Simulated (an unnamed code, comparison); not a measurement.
System: NaIrO₃ (post-perovskite (CaIrO3 type)), space group Cmcm (No. 63).

How it was computed, with the unnamed code: density functional and related methods for the ideal system with static nuclei, beside a published experiment.

```tsv
setting	value
method	LDA
wave cutoff	420 eV
k mesh	12x12x6
```

The measurement: synchrotron powder XRD, Rietveld; powder.

What does the calculation give for the comparison of calculated and measured values of the lattice constant? The cases: a; b; c.

The mean deviation, computed less measured, is −0.17 Å and the mean absolute deviation 0.17 Å. The largest miss is that of b: 9.96 computed against 10.36 Å measured. The values, computed (measured): a 3.05 (3.04); b 9.96 (10.36); c 7.06 (7.18).

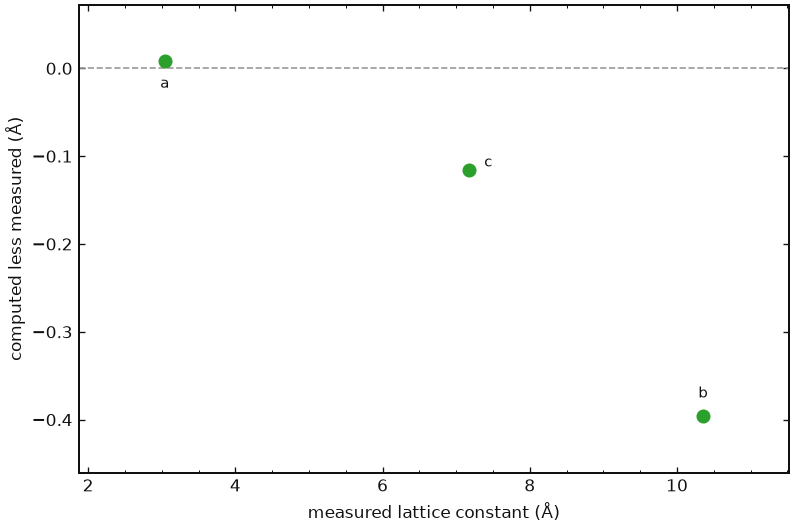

The deviations are plotted against the measured values.

Notes kept with the whole set of runs made for this paper; some concern runs or levels that aren't shown here:
- Cells, moduli and phonons were computed without spin-orbit coupling.
- The levels differ in their occupations: smearing of 0.1 eV for LDA; smearing of 0.15 eV for PBEsol.
- Plain PBE (with or without D3, U or spin-orbit coupling) is not among the levels shown.
- r2SCAN is not among the levels shown.

Wall times with 10 atoms in the input, where recorded: LDA single point, 3.5 s; LDA cell relaxation (2 runs), 12 to 66 s each; PBEsol cell relaxation, 4.1 min; PBEsol elastic-constant run, 51 min. They ran on 4 threads of Intel Xeon Platinum 8488C (Sapphire Rapids) or Intel Xeon at 2.5 GHz (Skylake/Cascade Lake). Each time covers all that its run computed. The hosts were shared, and the unnamed code was a development build.
